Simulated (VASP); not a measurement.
**WSi$_{2}$: 7 runs along one coordinate**

System: WSi$_{2}$ (P6₂22, 9 atoms in the cell).
Method: Kohn-Sham DFT of a periodic cell, PBE, VASP PAW PBE potentials, recommended, no spin polarisation (VASP 6.6.1).

The 7 runs differ only in the geometry, by an even scaling of the cell at fixed fractional positions. The structure derives from a Materials Project entry.

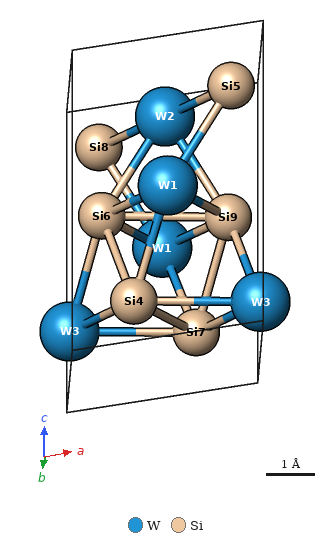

Figure 1. The structure of run 4 (ball-and-stick view of the cell of the calculation, seen at an oblique angle; atoms are numbered from 1 in the order of the input).

**INCAR of run 4**
```
SYSTEM = Si2W
PREC = Accurate ; ENCUT = 520
EDIFF = 1E-7 ; ISMEAR = -1
SIGMA = 0.05 ; LREAL = .FALSE.
LASPH = .TRUE. ; NELM = 60
ALGO = Normal ; ISIF = 2
LWAVE = .FALSE. ; LCHARG = .TRUE.
GGA = PE ; LELF = .TRUE.
LVHAR = .TRUE. ; NBANDS = 43
```

**KPOINTS of run 4**
```
Automatic mesh
0
G
  7 7 4
  0 0 0
```

**POSCAR of run 4**
```
Si2W
1.0
    4.6168523821      0.0000000000      0.0000000000
   -2.3084261911      3.9983114484      0.0000000000
    0.0000000000      0.0000000000      6.6532220000
W Si
3 6
Direct
    0.5000000000      0.0000000000      0.5000000000
    0.5000000000      0.5000000000      0.8333333333
    0.0000000000      0.5000000000      0.1666666667
    0.3272520000      0.1636260000      0.1666666667
    0.8363740000      0.1636260000      0.8333333333
    0.1636260000      0.3272520000      0.5000000000
    0.6727480000      0.8363740000      0.1666666667
    0.1636260000      0.8363740000      0.8333333333
    0.8363740000      0.6727480000      0.5000000000
```

Command:
```bash
cat potpaw_PBE.64/W_sv/POTCAR potpaw_PBE.64/Si/POTCAR > POTCAR
mpirun -np 1 vasp_std > vasp.out
```

Run 6 has the same physical settings and fractional positions; its lattice vectors (Å) are:
```
   4.677607    0.000000    0.000000
  -2.338804    4.050927    0.000000
   0.000000    0.000000    6.740774
```

**Results, with one run withheld**

| run | volume per atom (Å³) | free energy per atom, from the lowest run given (meV) | pressure (GPa) | gap on the mesh (eV) |
| --- | --- | --- | --- | --- |
| 1 | 12.827 | 35.68 | 15.13 | 0.23 |
| 2 | 13.100 | 14.81 | 9.38 | 0.23 |
| 3 | 13.373 | 3.24 | 4.21 | 0.23 |
| 4 | 13.646 | 0.00 | −0.42 | 0.22 |
| 5 | 13.919 | 4.23 | −4.57 | 0.22 |
| 6 | 14.192 | ? | ? | ? |
| 7 | 14.465 | 32.08 | −11.61 | 0.21 |

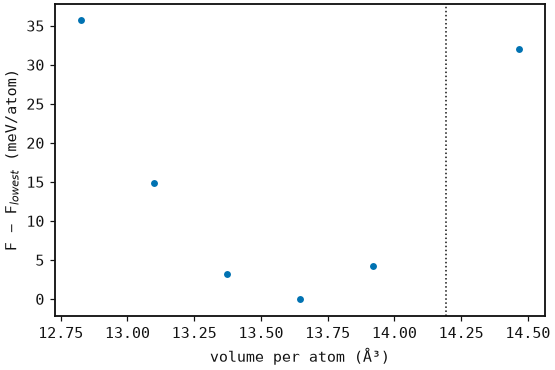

Figure 2. Free energy per atom of the runs given; the dotted line marks run 6.

Estimate the energy of run 6 from the others.

A cubic polynomial in V^(−2/3) (the Birch–Murnaghan form), fitted to the 6 runs given, misses them by under 0.01 meV per atom. With x = V^(−2/3) − 0.17605 Å⁻², it reads F = 0.34595 + 1010.9 x + 6.8816e+05 x² + 8.9117e+05 x³ (meV per atom). At run 6 it gives 15.15 meV per atom, and the run itself gives 15.16. The slope of the fit gives a pressure −dF/dV of −8.24 GPa there, and the run prints −8.28 GPa. The fit has its minimum at 13.623 Å³ per atom, where V d²F/dV² gives 220 GPa. Cell shape and fractional positions are held, so this is the stiffness under even scaling; the relaxed bulk modulus wasn't computed.

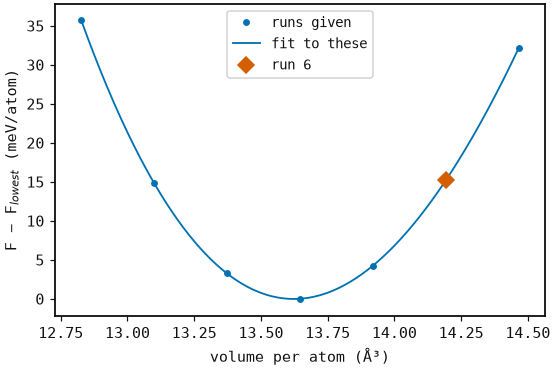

Figure 3. The fit and the withheld run.

**OSZICAR and lines of OUTCAR (run 6)**
```
N       E                     dE             d eps       ncg     rms          rms(c)
DAV:   1     0.623283784354E+03    0.62328E+03   -0.35011E+04  2128   0.155E+03
DAV:   2    -0.362304167696E+02   -0.65951E+03   -0.63809E+03  2213   0.441E+02
DAV:   3    -0.752298970685E+02   -0.38999E+02   -0.37412E+02  2613   0.967E+01
DAV:   4    -0.762858453226E+02   -0.10559E+01   -0.10435E+01  2592   0.146E+01
DAV:   5    -0.763052859837E+02   -0.19441E-01   -0.19403E-01  2552   0.217E+00    0.392E+01
DAV:   6    -0.740454060197E+02    0.22599E+01   -0.13697E+01  2521   0.173E+01    0.127E+01
DAV:   7    -0.737807322364E+02    0.26467E+00   -0.16597E+00  2469   0.499E+00    0.737E+00
DAV:   8    -0.736977729745E+02    0.82959E-01   -0.21108E-01  2492   0.253E+00    0.598E-01
DAV:   9    -0.736965325146E+02    0.12405E-02   -0.18452E-02  2736   0.528E-01    0.385E-01
DAV:  10    -0.736961702816E+02    0.36223E-03   -0.34611E-03  2602   0.361E-01    0.135E-01
DAV:  11    -0.736960208083E+02    0.14947E-03   -0.64855E-04  2512   0.147E-01    0.279E-02
DAV:  12    -0.736960192999E+02    0.15083E-05   -0.29068E-05  2669   0.270E-02    0.155E-02
DAV:  13    -0.736960176742E+02    0.16257E-05   -0.21613E-06  2520   0.673E-03    0.231E-03
DAV:  14    -0.736960175035E+02    0.17075E-06   -0.14128E-07  1557   0.160E-03    0.151E-03
DAV:  15    -0.736960174812E+02    0.22290E-07   -0.75070E-08  1304   0.119E-03
   1 F= -.73696017E+02 E0= -.73693663E+02  d E =-.470852E-02
[... from OUTCAR:]
  free energy    TOTEN  =       -73.69601748 eV
  energy without entropy =      -73.69130896  energy(sigma->0) =      -73.69366322
 E-fermi :  11.7705     XC(G=0): -12.2826     alpha+bet :-18.0513
  free  energy   TOTEN  =       -73.6960174812 eV
  energy  without entropy=      -73.6913089630  energy(sigma->0) =      -73.69366322
```

Notes: Spin–orbit coupling is left out, which matters for W.

Wall-clock times with 9 atoms in the input: PBE equation of state (6 runs), 75 to 86 s each; PBE single point, 87 s. They ran on one MPI rank of AMD EPYC 9R45 (Zen 5). This isn't a like-for-like benchmark. The hosts were shared with other jobs, which can slow a run.
